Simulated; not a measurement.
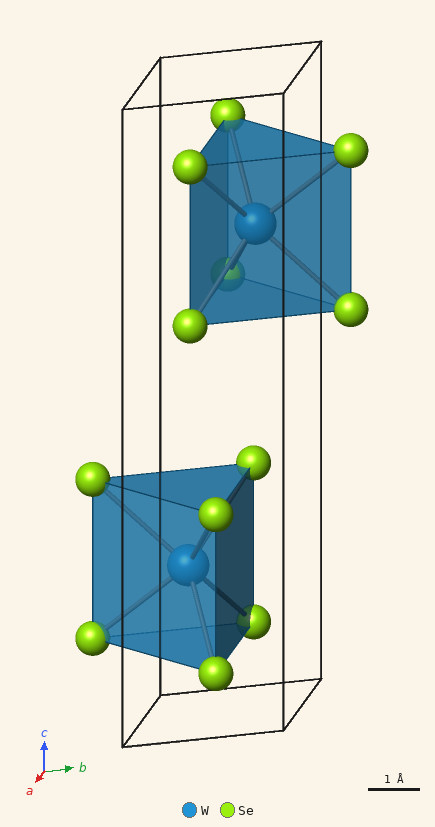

Shown here is a polyhedral view of the crystal, taken slightly off an axis. The parallelepiped is the unit cell. Some atoms of the next cells are drawn as well.

WSe2, a = 3.45 Å, b = 3.34 Å, c = 13.15 Å, α = 90.00°, β = 90.00°, γ = 121.12°.

Method used: DFT, r2SCAN, plane waves, PAW. It ran with a plane-wave cutoff of 500 eV, a 12×12×2 grid in reciprocal space, no spin polarisation.

Question: Metal or not?

Answer: A semiconductor at this level, with a gap of 0.95 eV, indirect; the smallest direct gap is 1.34 eV.

Question: How far is the cell from zero pressure?

Answer: The computed pressure is -2.2 GPa (stretched: it would shrink). The stress isn't hydrostatic: its largest component is 6.5 GPa in size.

Origin of the cell: a structure listed in the Materials Project. The cell was then strained or its atoms displaced on purpose. An electronic-structure calculation with the program was run on it.

Timing: the r2SCAN single point behind this (6 atoms in its input) took 22 s (wall time) on 4 threads of Arm Neoverse V1, with a peak memory of 1 GiB. The host was shared, and the program was a development build.
